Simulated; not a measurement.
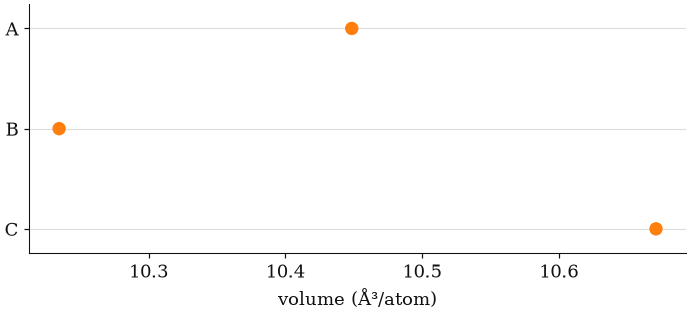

Plotted: volume by functional for AlN, space group F-43m (No. 216). The labels are replaced by letters. In alphabetical order the cases are: LDA; PBE; PBE+D3(BJ).

The cell holds 2 atoms.

Calculation: volume and cell lengths of one structure relaxed by several density functionals; plane waves with PAW datasets, Γ-centred k mesh. All runs: no spin polarisation.

- occupations: Gaussian
- smearing width: 0.02 eV

The space group named is that of the starting cell.

Which letter stands for which functional?

A: PBE+D3(BJ) (10.4 Å³/atom); B: LDA (10.2 Å³/atom); C: PBE (10.7 Å³/atom).

Timing: 3 of the runs behind this (inputs of 2 atoms) took 6.6 to 9.6 s of wall time each, on one thread of Arm Neoverse V1 or Arm Neoverse V2. The hosts were shared with other jobs. The program was a development build.
